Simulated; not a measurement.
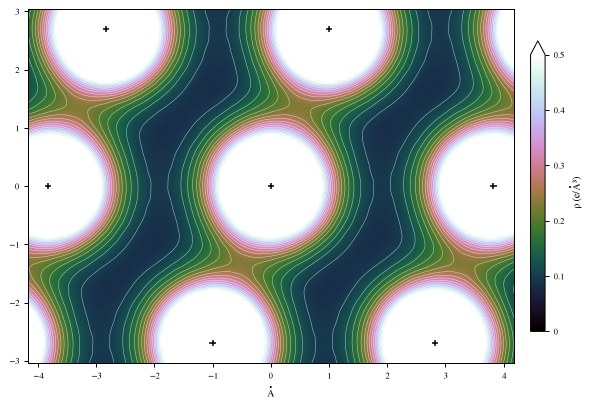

The valence charge density (pseudo) on a plane through atoms (crosses mark nuclei in the plane).

Level of theory: DFT PBEsol, scalar-relativistic, plane waves, PAW.

Candidates:
A. Ge, a = 2.77 Å, b = 5.04 Å, c = 2.64 Å, α = 90.00°, β = 90.00°, γ = 90.00°. Space group Cmmm; a cell that goes back to a database of computed crystals (as listed there, or changed since), not necessarily the ambient phase.
B. Zr₃Si₂, a = 7.07 Å, b = 7.07 Å, c = 3.64 Å, α = 90.00°, β = 90.00°, γ = 90.00°. Space group P42₁2; a cell that goes back to a database of computed crystals (as listed there, or changed since), not necessarily the ambient phase; not relaxed (largest force 0.5 eV/Å).
C. Au, a = 2.87 Å, b = 2.87 Å, c = 10.58 Å, α = 90.00°, β = 90.00°, γ = 120.00°. Space group P-3m1; not relaxed (largest force 0.5 eV/Å); computed pressure about −5 GPa in this cell.

Question: Which candidate gave the map?

Answer: Candidate A: Ge on the (111) plane of the conventional cell, which holds Ge. Ge–Ge (2.87 Å): the density is about 0.23 e/Å³ at the midpoint.

Cost: 3 timed runs behind this (PBEsol single point; inputs of 2 to 10 atoms) needed 30 to 52 s of wall time each, on 2 threads of Arm Neoverse N1 or Arm Neoverse V1. The hosts were shared with other jobs. The program was a development build.
